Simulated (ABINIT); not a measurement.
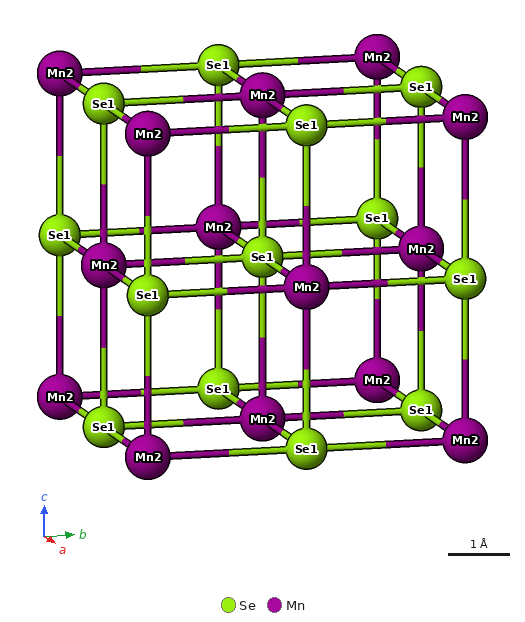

*The starting structure (ball-and-stick view of the cell 4 times as large as that of the calculation, set on its symmetry axes, seen slightly off an axis; atoms are numbered from 1 in the order of the input). An atom can appear more than once, as a periodic image.*

Near neighbours in the periodic cell (some may lie outside the picture): Se has 6 Mn at 2.73 Å; Mn has 6 Se at 2.73 Å.

Geometry relaxation, with input and output: MnSe (part 1 of 4)

- system: MnSe (Fm-3m, 2 atoms in the cell)
- method: Kohn-Sham DFT of a periodic cell, LDA, PseudoDojo NC SR LDA v0.4.1 standard, spin-polarised (ABINIT 10.8.3)

The structure derives from a Materials Project entry.

### What the program printed
```
.Version 10.8.3 of ABINIT
 Symmetries : space group Fm -3 m (#225); Bravais cF (face-center cubic)
================================================================================
 Values of the parameters that define the memory need of the present run
     intxc =       0    ionmov =       2      iscf =       7    lmnmax =       6
     lnmax =       6     mgfft =      50  mpssoang =       3    mqgrid =    3001
     natom =       2  nloc_mem =       1    nspden =       2   nspinor =       1
    nsppol =       2      nsym =      48    n1xccc =    2501    ntypat =       2
    occopt =       3   xclevel =       1
       mpw =        5545          nfft =      125000          nkpt =          16
================================================================================
================================================================================

--------------------------------------------------------------------------------
------------- Echo of variables that govern the present computation ------------
--------------------------------------------------------------------------------
 -outvars: echo values of preprocessed input variables --------
            acell      1.8897261259E+00  1.8897261259E+00  1.8897261259E+00 Bohr
              amu      7.89600000E+01  5.49380500E+01
          chkprim           0
      chksymtnons           0
          dilatmx      1.08000000E+00
             ecut      4.80000000E+01 Hartree
           ecutsm      5.00000000E-01 Hartree
           ionmov           2
              ixc           7
         kptrlatt        6    0    0      0    6    0      0    0    6
          kptrlen      4.38439780E+01
            natom           2
            nband          21
            ngfft          50      50      50
             nkpt          16
           nspden           2
           nsppol           2
            nstep          80
             nsym          48
            ntime          50
           ntypat           2
           occopt           3
          optcell           2
           prtden           0
        prtebands           0
           prteig           0
            prtwf           0
            rprim      0.0000000000E+00  2.7342916492E+00  2.7342916492E+00
                       2.7342916492E+00  0.0000000000E+00  2.7342916492E+00
                       2.7342916492E+00  2.7342916492E+00  0.0000000000E+00
          spgroup         225
           spinat      0.0000000000E+00  0.0000000000E+00  0.0000000000E+00
                       0.0000000000E+00  0.0000000000E+00  4.0000000000E+00
           tolmxf      2.00000000E-05
           tolsym      1.00000000E-06
           tolvrs      1.00000000E-12
           tsmear      1.83747000E-03 Hartree
            typat      1  2
           xangst      2.7342916492E+00  2.7342916492E+00  2.7342916492E+00
                       0.0000000000E+00  0.0000000000E+00  0.0000000000E+00
            xcart      5.1670623653E+00  5.1670623653E+00  5.1670623653E+00
                       0.0000000000E+00  0.0000000000E+00  0.0000000000E+00
             xred      5.0000000000E-01  5.0000000000E-01  5.0000000000E-01
                       0.0000000000E+00  0.0000000000E+00  0.0000000000E+00
            znucl       34.00000   25.00000

================================================================================

 chkinp: Checking input parameters for consistency.

================================================================================
== DATASET  1 ==================================================================

--- !DatasetInfo
iteration_state: {dtset: 1, }
dimensions: {natom: 2, nkpt: 16, mband: 21, nsppol: 2, nspinor: 1, nspden: 2, mpw: 5545, }
cutoff_energies: {ecut:  48.0, pawecutdg:  -1.0, }
electrons: {nelect:   3.10000000E+01, charge:   0.00000000E+00, occopt:   3.00000000E+00, tsmear:   1.83747000E-03, }
meta: {optdriver: 0, ionmov: 2, optcell: 2, iscf: 7, paral_kgb: 0, }
...

 Exchange-correlation functional for the present dataset will be:
  LDA: Perdew-Wang 92 LSD fit to Ceperley-Alder data - ixc=7
  J.P.Perdew and Y.Wang, PRB 45, 13244 (1992)

 Real(R)+Recip(G) space primitive vectors, cartesian coordinates (Bohr,Bohr^-1):
 R(1)=  0.0000000  5.1670624  5.1670624  G(1)= -0.0967668  0.0967668  0.0967668
 R(2)=  5.1670624  0.0000000  5.1670624  G(2)=  0.0967668 -0.0967668  0.0967668
 R(3)=  5.1670624  5.1670624  0.0000000  G(3)=  0.0967668  0.0967668 -0.0967668
 Unit cell volume ucvol=  2.7590598E+02 bohr^3
 Angles (23,13,12)=  6.00000000E+01  6.00000000E+01  6.00000000E+01 degrees

 getcut: wavevector=  0.0000  0.0000  0.0000  ngfft=  50  50  50
         ecut(hartree)=     55.987   => boxcut(ratio)=   2.03224

--- Pseudopotential description ------------------------------------------------
- pspini: atom type   1  psp file is ./Se.upf
  34.00000  16.00000  180309                  znucl, zion, pspdat
12 -1012 2 -1 1198                            pspcod,pspxc,lmax,lloc,mmax
     nproj     2     2     2

- pspini: atom type   2  psp file is ./Mn.upf
  25.00000  15.00000  201201                  znucl, zion, pspdat
12 -1012 2 -1 1430                            pspcod,pspxc,lmax,lloc,mmax
     nproj     2     2     2

   1.38611693E+03                                ecore*ucvol(ha*bohr**3)
--------------------------------------------------------------------------------

================================================================================

=== [ionmov= 2] Broyden-Fletcher-Goldfarb-Shanno method (forces)
================================================================================

--- Iteration: ( 1/50) Internal Cycle: (1/1)
--------------------------------------------------------------------------------

---SELF-CONSISTENT-FIELD CONVERGENCE--------------------------------------------

--- !BeginCycle
iteration_state: {dtset: 1, itime: 1, icycle: 1, }
solver: {iscf: 7, nstep: 80, nline: 4, wfoptalg: 0, }
tolerances: {tolvrs: 1.00E-12, }
...

     iter   Etot(hartree)      deltaE(h)  residm     vres2   difmagsph maxmagsph
 ETOT  1  -229.45791759477    -2.295E+02 7.730E-01 8.853E+02 2.032E+00 2.032E+00
 ETOT  2  -226.85737165082     2.601E+00 7.124E-02 5.128E+04 9.489E-01 1.083E+00
 ETOT  3  -229.87945483889    -3.022E+00 2.759E-02 1.607E+03 1.918E+00 3.000E+00
 ETOT  4  -229.95523357297    -7.578E-02 3.687E-03 4.305E+02 4.781E-01 3.478E+00
 ETOT  5  -229.96111114019    -5.878E-03 3.260E-03 3.559E+02 6.278E-02 3.541E+00
 ETOT  6  -229.97989847088    -1.879E-02 7.146E-04 1.266E+02 3.314E-01 3.873E+00
 ETOT  7  -229.98343445752    -3.536E-03 5.824E-04 5.421E+01 4.961E-02 3.922E+00
 ETOT  8  -229.98560946446    -2.175E-03 2.866E-04 5.839E+00 8.477E-03 3.926E+00
 ETOT  9  -229.98581433355    -2.049E-04 1.661E-04 1.636E+00 1.071E-02 3.916E+00
 ETOT 10  -229.98590697191    -9.264E-05 3.304E-04 1.238E-01 2.033E-02 3.936E+00
 ETOT 11  -229.98590632029     6.516E-07 2.002E-04 1.452E-01 1.333E-03 3.935E+00
 ETOT 12  -229.98591333191    -7.012E-06 3.482E-04 7.669E-03 1.387E-03 3.933E+00
 ETOT 13  -229.98591361279    -2.809E-07 1.678E-04 2.372E-05 4.551E-04 3.933E+00
 ETOT 14  -229.98591361461    -1.821E-09 2.729E-04 1.259E-06 1.067E-04 3.933E+00
 ETOT 15  -229.98591361471    -9.965E-11 1.222E-04 2.383E-07 2.071E-05 3.933E+00
 ETOT 16  -229.98591361473    -1.964E-11 2.012E-04 4.461E-09 4.553E-06 3.933E+00
 ETOT 17  -229.98591361470     2.822E-11 8.365E-05 3.630E-11 8.220E-07 3.933E+00
 ETOT 18  -229.98591361472    -1.938E-11 1.453E-04 1.686E-12 7.068E-08 3.933E+00
 ETOT 19  -229.98591361470     1.475E-11 5.310E-05 2.392E-13 6.786E-08 3.933E+00

 At SCF step   19       vres2   =  2.39E-13 < tolvrs=  1.00E-12 =>converged.

 Cartesian components of stress tensor (hartree/bohr^3)
  sigma(1 1)=  3.35440380E-04  sigma(3 2)=  0.00000000E+00
  sigma(2 2)=  3.35440380E-04  sigma(3 1)=  0.00000000E+00
  sigma(3 3)=  3.35440380E-04  sigma(2 1)=  0.00000000E+00

--- !ResultsGS
iteration_state: {dtset: 1, itime: 1, icycle: 1, }
comment   : Summary of ground state results
lattice_vectors:
- [  0.0000000,   5.1670624,   5.1670624, ]
- [  5.1670624,   0.0000000,   5.1670624, ]
- [  5.1670624,   5.1670624,   0.0000000, ]
lattice_lengths: [   7.30733,    7.30733,    7.30733, ]
lattice_angles: [ 60.000,  60.000,  60.000, ] # degrees, (23, 13, 12)
lattice_volume:   2.7590598E+02
convergence: {deltae:  1.475E-11, res2:  2.392E-13, residm:  5.310E-05, diffor: null, }
etotal    :  -2.29985914E+02
entropy   :   0.00000000E+00
fermie    :   2.38916124E-01
cartesian_stress_tensor: # hartree/bohr^3
- [  3.35440380E-04,   0.00000000E+00,   0.00000000E+00, ]
- [  0.00000000E+00,   3.35440380E-04,   0.00000000E+00, ]
- [  0.00000000E+00,   0.00000000E+00,   3.35440380E-04, ]
pressure_GPa:  -9.8690E+00
xred      :
- [  5.0000E-01,   5.0000E-01,   5.0000E-01, Se]
- [  0.0000E+00,   0.0000E+00,   0.0000E+00, Mn]
cartesian_forces: # hartree/bohr
- [ -0.00000000E+00,  -0.00000000E+00,  -0.00000000E+00, ]
- [ -0.00000000E+00,  -0.00000000E+00,  -0.00000000E+00, ]
force_length_stats: {min:   0.00000000E+00, max:   0.00000000E+00, mean:   0.00000000E+00, }
...

 Integrated electronic and magnetization densities in atomic spheres:
 ------------------------------------------------------------------------------------------------------------
 Radius=ratsph(iatom), smearing ratsm=  0.0000. Diff(up-dn)=approximate z local magnetic moment.
    Atom    Radius    up_density   dn_density  Total(up+dn)  Diff(up-dn)
    1 Se   2.00000     6.665625     6.596369     13.261994     0.069256
    2 Mn   2.00000     8.361698     4.429068     12.790766     3.932630
 ------------------------------------------------------------------------------------------------------------
  Sum:                15.027323    11.025437     26.052760     4.001886
 Total magnetization (from the atomic spheres):                4.001886
 Total magnetization (exact up - dn):                          4.562542

---OUTPUT-----------------------------------------------------------------------

 Cartesian coordinates (xcart) [bohr]
  5.16706236534471E+00  5.16706236534471E+00  5.16706236534471E+00
  0.00000000000000E+00  0.00000000000000E+00  0.00000000000000E+00
 Reduced coordinates (xred)
  5.00000000000000E-01  5.00000000000000E-01  5.00000000000000E-01
  0.00000000000000E+00  0.00000000000000E+00  0.00000000000000E+00
 Cartesian forces (fcart) [Ha/bohr]; max,rms= 0.00000E+00 0.00000E+00 (free atoms)
 -0.00000000000000E+00 -0.00000000000000E+00 -0.00000000000000E+00
 -0.00000000000000E+00 -0.00000000000000E+00 -0.00000000000000E+00
 Gradient of E wrt nuclear positions in reduced coordinates (gred)
  0.00000000000000E+00  0.00000000000000E+00  0.00000000000000E+00
  0.00000000000000E+00  0.00000000000000E+00  0.00000000000000E+00
 Scale of Primitive Cell (acell) [bohr]
  1.88972612590778E+00  1.88972612590778E+00  1.88972612590778E+00
 Real space primitive translations (rprimd) [bohr]
  0.00000000000000E+00  5.16706236534472E+00  5.16706236534472E+00
  5.16706236534472E+00  0.00000000000000E+00  5.16706236534472E+00
  5.16706236534472E+00  5.16706236534472E+00  0.00000000000000E+00
 Unitary Cell Volume (ucvol) [Bohr^3]=  2.75905975184885E+02
 Angles (23,13,12)= [degrees]
  6.00000000000000E+01  6.00000000000000E+01  6.00000000000000E+01
 Lengths [Bohr]
  7.30732967469810E+00  7.30732967469810E+00  7.30732967469810E+00
 Stress tensor in cartesian coordinates (strten) [Ha/bohr^3]
  3.35440379634053E-04  0.00000000000000E+00  0.00000000000000E+00
  0.00000000000000E+00  3.35440379634053E-04  0.00000000000000E+00
  0.00000000000000E+00  0.00000000000000E+00  3.35440379634049E-04
 Total energy (etotal) [Ha]= -2.29985913614703E+02

--- Iteration: ( 2/50) Internal Cycle: (1/1)
--------------------------------------------------------------------------------

---SELF-CONSISTENT-FIELD CONVERGENCE--------------------------------------------

--- !BeginCycle
iteration_state: {dtset: 1, itime: 2, icycle: 1, }
solver: {iscf: 7, nstep: 80, nline: 4, wfoptalg: 0, }
tolerances: {tolvrs: 1.00E-12, }
...

     iter   Etot(hartree)      deltaE(h)  residm     vres2   difmagsph maxmagsph
 ETOT  1  -229.87461567483    -2.299E+02 1.267E-03 1.963E+03 3.772E+00 3.772E+00
 ETOT  2  -229.68251999006     1.921E-01 2.562E-03 5.133E+03 1.963E-01 3.575E+00
 ETOT  3  -229.98649426285    -3.040E-01 6.080E-03 3.478E+01 2.610E-01 3.836E+00
 ETOT  4  -229.98852561290    -2.031E-03 3.568E-04 4.684E-01 2.291E-02 3.859E+00
 ETOT  5  -229.98855136085    -2.575E-05 3.772E-05 3.922E-02 9.251E-03 3.868E+00
 ETOT  6  -229.98855533110    -3.970E-06 4.999E-05 1.608E-02 5.748E-03 3.874E+00
 ETOT  7  -229.98855627048    -9.394E-07 3.914E-05 4.672E-04 2.421E-03 3.877E+00
 ETOT  8  -229.98855631448    -4.400E-08 6.623E-05 2.368E-05 4.165E-04 3.877E+00
 ETOT  9  -229.98855631776    -3.282E-09 3.844E-05 1.391E-06 2.095E-04 3.877E+00
 ETOT 10  -229.98855631785    -8.797E-11 6.130E-05 7.916E-08 1.773E-05 3.877E+00
 ETOT 11  -229.98855631783     1.589E-11 3.799E-05 4.404E-09 5.728E-06 3.877E+00
 ETOT 12  -229.98855631785    -1.563E-11 5.604E-05 1.789E-10 1.160E-06 3.877E+00
 ETOT 13  -229.98855631784     1.450E-12 3.555E-05 1.488E-12 7.000E-08 3.877E+00
 ETOT 14  -229.98855631786    -2.046E-11 5.040E-05 9.888E-14 5.278E-08 3.877E+00

 At SCF step   14       vres2   =  9.89E-14 < tolvrs=  1.00E-12 =>converged.

 Cartesian components of stress tensor (hartree/bohr^3)
  sigma(1 1)=  3.03827355E-04  sigma(3 2)=  0.00000000E+00
  sigma(2 2)=  3.03827355E-04  sigma(3 1)=  0.00000000E+00
  sigma(3 3)=  3.03827355E-04  sigma(2 1)=  0.00000000E+00

--- !ResultsGS
iteration_state: {dtset: 1, itime: 2, icycle: 1, }
comment   : Summary of ground state results
lattice_vectors:
- [  0.0000000,   5.1150651,   5.1150651, ]
- [  5.1150651,   0.0000000,   5.1150651, ]
- [  5.1150651,   5.1150651,   0.0000000, ]
lattice_lengths: [   7.23379,    7.23379,    7.23379, ]
lattice_angles: [ 60.000,  60.000,  60.000, ] # degrees, (23, 13, 12)
lattice_volume:   2.6766002E+02
convergence: {deltae: -2.046E-11, res2:  9.888E-14, residm:  5.040E-05, diffor: null, }
etotal    :  -2.29988556E+02
entropy   :   0.00000000E+00
fermie    :   2.51562022E-01
cartesian_stress_tensor: # hartree/bohr^3
- [  3.03827355E-04,   0.00000000E+00,   0.00000000E+00, ]
- [  0.00000000E+00,   3.03827355E-04,   0.00000000E+00, ]
- [  0.00000000E+00,   0.00000000E+00,   3.03827355E-04, ]
pressure_GPa:  -8.9389E+00
xred      :
- [  5.0000E-01,   5.0000E-01,   5.0000E-01, Se]
- [  0.0000E+00,   0.0000E+00,   0.0000E+00, Mn]
cartesian_forces: # hartree/bohr
- [ -0.00000000E+00,  -0.00000000E+00,  -0.00000000E+00, ]
- [ -0.00000000E+00,  -0.00000000E+00,  -0.00000000E+00, ]
force_length_stats: {min:   0.00000000E+00, max:   0.00000000E+00, mean:   0.00000000E+00, }
...

 Integrated electronic and magnetization densities in atomic spheres:
```

Run time: a run of the LDA cell relaxation behind this (2 atoms in its input) took 22 min on one thread of Arm Neoverse V2. The command was `abinit run.abi > log 2>&1`. The host was shared with other jobs.
